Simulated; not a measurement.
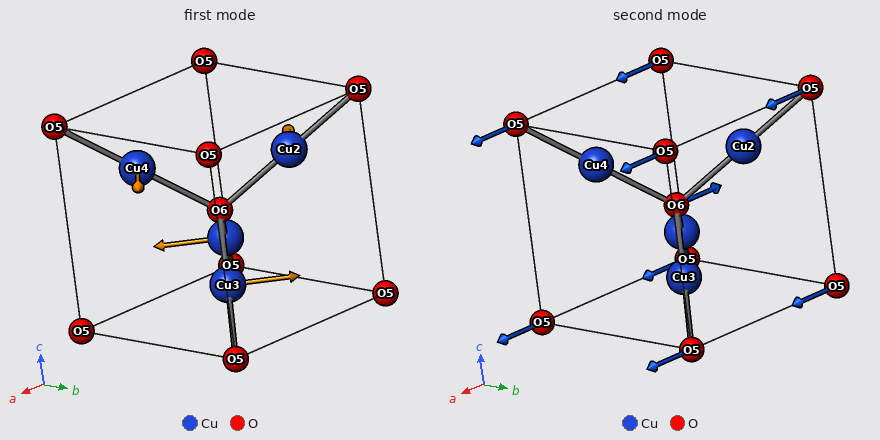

The system is Cu₂O (Pn-3m, No. 224; 6 atoms in the cell); the picture shows the reference structure; its two panels give the patterns of the first and the second mode as arrows. The energy is mapped over two normal modes frozen in (zone-centre modes of the 6-atom cell of this scan). Coordinates scanned: (1) amplitude of mode 4 (65 cm⁻¹), largest displacement; (2) amplitude of mode 13 (482 cm⁻¹), largest displacement. Nothing is relaxed (the cell and all other modes fixed). The scan uses a 9 × 9 grid; 41 points were computed and 40 follow by symmetry. Points are written as (first, second). Energies are in eV per cell, from the lowest grid point. The band gap closes in part of the range. All numbers below come from DFT PBE+U, scalar-relativistic, plane waves, PAW. Settings: cutoff 520 eV, k-mesh 6×6×6, gaussian smearing 0.05 eV, U_eff Cu 4 eV, no spin polarisation.

Its coordinates:

```xyz
6
Lattice="4.3321 0.0000 0.0000 0.0000 4.3321 0.0000 0.0000 0.0000 4.3321" Properties=species:S:1:pos:R:3 pbc="T T T"
Cu    1.0830    1.0830    1.0830
Cu    1.0830    3.2491    3.2491
Cu    3.2491    3.2491    1.0830
Cu    3.2491    1.0830    3.2491
O     0.0000    0.0000    0.0000
O     2.1661    2.1661    2.1661
```

Range: amplitude of mode 4 (65 cm⁻¹), largest displacement from −0.48 to 0.48 Å; amplitude of mode 13 (482 cm⁻¹), largest displacement from −0.181 to 0.181 Å.

> Predict the map.

The lowest grid point is at (0.00 Å, 0.000 Å). No other kind of well shows on this grid. The highest grid point, (−0.48 Å, −0.181 Å), lies 1.89 eV above the lowest.

| second ↓, first → | −0.48 | −0.36 | −0.24 | −0.12 | 0.00 | 0.12 | 0.24 | 0.36 | 0.48 |
| --- | --- | --- | --- | --- | --- | --- | --- | --- | --- |
| 0.181 | 1.89 | 0.90 | 0.57 | 0.47 | 0.44 | 0.47 | 0.57 | 0.90 | 1.89 |
| 0.136 | 1.74 | 0.73 | 0.39 | 0.28 | 0.25 | 0.28 | 0.39 | 0.73 | 1.74 |
| 0.090 | 1.64 | 0.61 | 0.26 | 0.14 | 0.11 | 0.14 | 0.26 | 0.61 | 1.64 |
| 0.045 | 1.58 | 0.54 | 0.18 | 0.06 | 0.03 | 0.06 | 0.18 | 0.54 | 1.58 |
| 0.000 | 1.56 | 0.52 | 0.16 | 0.03 | 0.00 | 0.03 | 0.16 | 0.52 | 1.56 |
| −0.045 | 1.58 | 0.54 | 0.18 | 0.06 | 0.03 | 0.06 | 0.18 | 0.54 | 1.58 |
| −0.090 | 1.64 | 0.61 | 0.26 | 0.14 | 0.11 | 0.14 | 0.26 | 0.61 | 1.64 |
| −0.136 | 1.74 | 0.73 | 0.39 | 0.28 | 0.25 | 0.28 | 0.39 | 0.73 | 1.74 |
| −0.181 | 1.89 | 0.90 | 0.57 | 0.47 | 0.44 | 0.47 | 0.57 | 0.90 | 1.89 |

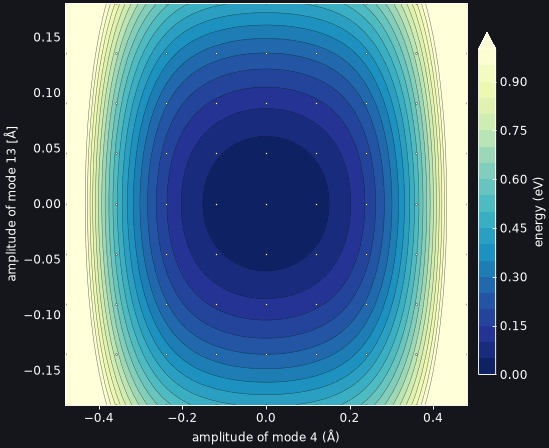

In the figure: filled contours, dots at the grid points, one colour for all values above the top of the scale. Between grid points the surface is interpolated.

Each point was launched as `dft run input.yaml --threads 4 --pin off --max-ram 8192MiB --backend cpu --events-out ev --progress --plain --runs-dir out`. The whole map (41 points run) took 22 min on 4 threads of Arm Neoverse N1, with other jobs on the host.

PAW datasets: the set soft_1.
